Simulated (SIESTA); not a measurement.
**Energy of GeSi along an even scaling of the cell**

System: GeSi (P6₃mc, 4 atoms in the cell).
Method: Kohn-Sham DFT of a periodic cell, PBEsol, PseudoDojo 0.4 standard, converted to PSML, no spin polarisation (SIESTA 5.4.2).

The 7 runs differ only in the geometry, by an even scaling of the cell at fixed fractional positions. The structure derives from a Materials Project entry.

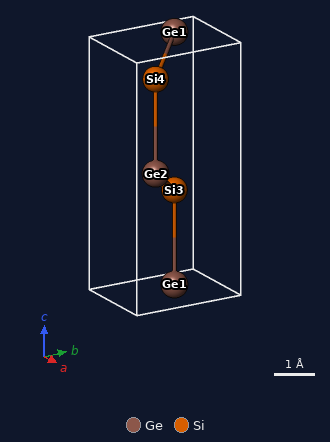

Figure 1. The structure of run 4 (ball-and-stick view of the cell of the calculation, seen slightly off an axis; atoms are numbered from 1 in the order of the input). An atom can appear more than once, as a periodic image.

## Input of run 4
```
SystemName                      SiGe
SystemLabel                     SiGe
NumberOfSpecies                 2
NumberOfAtoms                   4
%block ChemicalSpeciesLabel
  1  32 Ge
  2  14 Si
%endblock ChemicalSpeciesLabel

LatticeConstant                 1.0 Ang
%block LatticeVectors
     3.9044512986     0.0000000000     0.0000000000
    -1.9522256493     3.3813540124     0.0000000000
     0.0000000000     0.0000000000     6.4507830000
%endblock LatticeVectors
AtomicCoordinatesFormat         Fractional
%block AtomicCoordinatesAndAtomicSpecies
     0.3333333333     0.6666666667     0.0003920000  1  Ge
     0.6666666667     0.3333333333     0.5003920000  1  Ge
     0.3333333333     0.6666666667     0.3746070000  2  Si
     0.6666666667     0.3333333333     0.8746070000  2  Si
%endblock AtomicCoordinatesAndAtomicSpecies

%block kgrid.MonkhorstPack
    8   0   0  0.0
    0   8   0  0.0
    0   0   4  0.0
%endblock kgrid.MonkhorstPack
XC.Functional                   GGA
XC.Authors                      PBEsol
PAO.BasisSize                   DZP
PAO.EnergyShift                 0.003 Ry
Mesh.Cutoff                     800 Ry
OccupationFunction              FD
ElectronicTemperature           0.05 eV
MaxSCFIterations                120
SCF.MustConverge                false
SCF.Mixer.Method                Pulay
SCF.Mixer.Weight                0.25
SCF.Mixer.History               8
SCF.DM.Tolerance                5.0e-05
SCF.H.Tolerance                 1.0e-03 eV
WriteForces                     true
Charge.Mulliken                 end
%block PAO.Basis
  Ge 4
  n=4 0 2
    5.960 0.000
  n=4 1 2
    8.130 0.000
  n=3 2 2
    3.189 0.000
  n=4 2 1
    8.130
%endblock PAO.Basis
```

Command:
```bash
siesta < SiGe.fdf > SiGe.out 2>&1
```

Lattice vectors (Å) and fractional positions of run 4:
```
   3.904451    0.000000    0.000000
  -1.952226    3.381354    0.000000
   0.000000    0.000000    6.450783
Ge  0.333333  0.666667  0.000392
Ge  0.666667  0.333333  0.500392
Si  0.333333  0.666667  0.374607
Si  0.666667  0.333333  0.874607
```

Run 3 differs from it as follows:
```diff
-     3.9044512986     0.0000000000     0.0000000000
-    -1.9522256493     3.3813540124     0.0000000000
-     0.0000000000     0.0000000000     6.4507830000
+     3.8782461379     0.0000000000     0.0000000000
+    -1.9391230689     3.3586596775     0.0000000000
+     0.0000000000     0.0000000000     6.4074878499
```

## Results, with one run withheld

```tsv
run	volume per atom (Å³)	free energy per atom, from the lowest run given (meV)	pressure (GPa)	gap on the mesh (eV)
1	20.014	28.23	6.55	0.35
2	20.440	13.71	4.44	0.39
3	20.866	?	?	?
4	21.291	0.12	0.84	0.44
5	21.717	0.00	−0.68	0.38
6	22.143	3.78	−2.08	0.33
7	22.569	11.00	−3.31	0.28
```

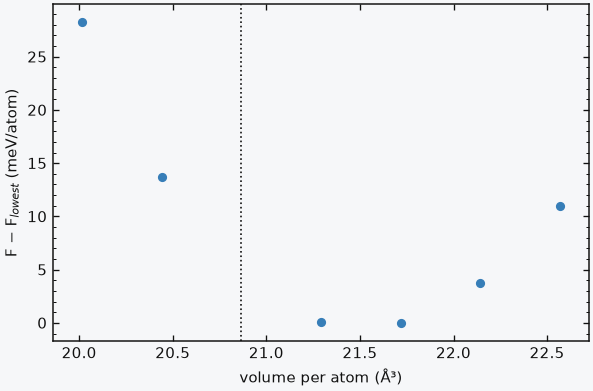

Figure 2. Free energy per atom of the runs given; the dotted line marks run 3.

Fit the runs given and predict run 3.

A cubic polynomial in V^(−2/3) (the Birch–Murnaghan form), fitted to the 6 runs given, misses them by at most 0.01 meV per atom. With x = V^(−2/3) − 0.13002 Å⁻², it reads F = −0.061438 + 1037.3 x + 7.0032e+05 x² + 1.0437e+06 x³ (meV per atom). At run 3 it gives 4.52 meV per atom, and the run itself gives 4.52. The slope of the fit gives a pressure −dF/dV of 2.52 GPa there, and the run prints 2.53 GPa. The fit has its minimum at 21.514 Å³ per atom, where V d²F/dV² gives 77.2 GPa. Cell shape and fractional positions are held, so this is the stiffness under even scaling; the relaxed bulk modulus wasn't computed. The gap on the mesh lies between 0.28 eV (run 7) and 0.44 eV (run 4); run 3 has 0.42 eV. These are gaps of this functional on this mesh, which can miss the band edges; they aren't the measured gap.

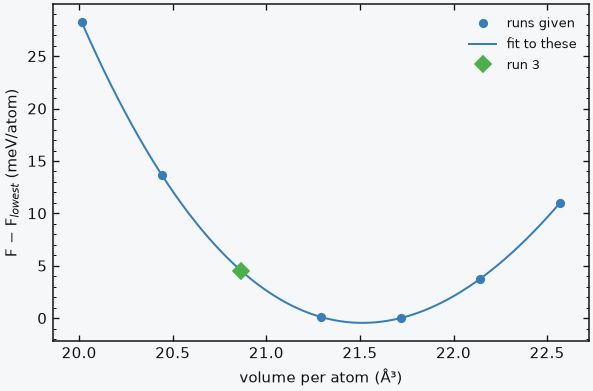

Figure 3. The fit and the withheld run.

## Some lines of the output (run 3)
```
[...]
outcell: Cell volume (Ang**3)        :     83.4621
stepf: Fermi-Dirac step function
siesta: Etot    =     -5083.640599
siesta: FreeEng =     -5083.640674
        iscf     Eharris(eV)        E_KS(eV)     FreeEng(eV)     dDmax    Ef(eV) dHmax(eV)
siesta: E_KS(eV) =            -5083.7162
siesta: E_KS - E_eggbox =     -5083.7162
siesta: Etot    =     -5083.716182
siesta: FreeEng =     -5083.716393
siesta:         Fermi =      -4.659670
siesta: Cell volume =         83.462072 Ang**3
    Orbital volume contribution        =           4.675284 eV
```

Notes: Points of doubt noted for this run: mulliken charges mean little with such far-reaching orbitals. With a small basis of atomic orbitals these values can differ much from converged plane-wave results.

Run times: 7 timed runs behind this (PBEsol single point; inputs of 4 atoms) took 98 s to 1.9 min of wall time each (median 1.8 min), on one thread of Arm Neoverse V2. Launch command of the longest: `siesta SiGe.fdf > SiGe.out 2>&1`. The hosts were shared with other jobs.
